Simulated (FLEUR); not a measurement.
System: Br, space group Cmce (No. 64).

The given structure:
```xyz
4
Lattice="3.3632 -2.3226 0.0000 3.3632 2.3226 0.0000 0.0000 0.0000 8.7023" Properties=species:S:1:pos:R:3 pbc="T T T"
Br    3.3632    0.6266    3.3948
Br    3.3632    1.6959    7.7459
Br    3.3632   -0.6266    5.3075
Br    3.3632   -1.6959    0.9564
```

How it was computed, with FLEUR MaX-R8.1 (later development tree): all-electron LAPW DFT, no spin polarisation; energies at scaled volumes of the given cell, shape and fractions fixed, counted from the fit's minimum, third-order Birch-Murnaghan fit. Level: PBEsol.

- k mesh: 7×7×3
- occupations: Fermi–Dirac
- smearing width: 0.05 eV
- potentials: all electron
- program settings: basis FLAPW, kmax 5.05 1/bohr

What does the calculation give for the energy against volume? The volume takes the values 31.95, 32.63, 33.31, 33.99, 34.67, 35.35, 36.03 Å³/atom.

A third-order Birch–Murnaghan fit gives V0 = 34.13 Å³/atom, B0 = 26.9 GPa and B′ = 4.8. The energy is 13.34 meV/atom at volume 31.95 Å³/atom and 7.95 meV/atom at 36.03 Å³/atom; the lowest computed point is at volume 33.99 Å³/atom (0.05 meV/atom), in a single well.

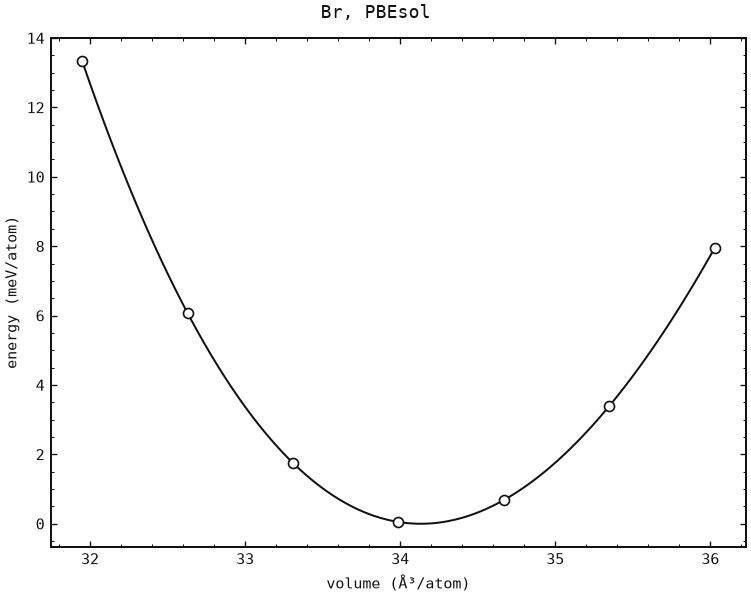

Caveats: the atomic fractions, and in a volume scan the shape, are frozen while scaling, which makes layered, chain and framework solids too stiff.
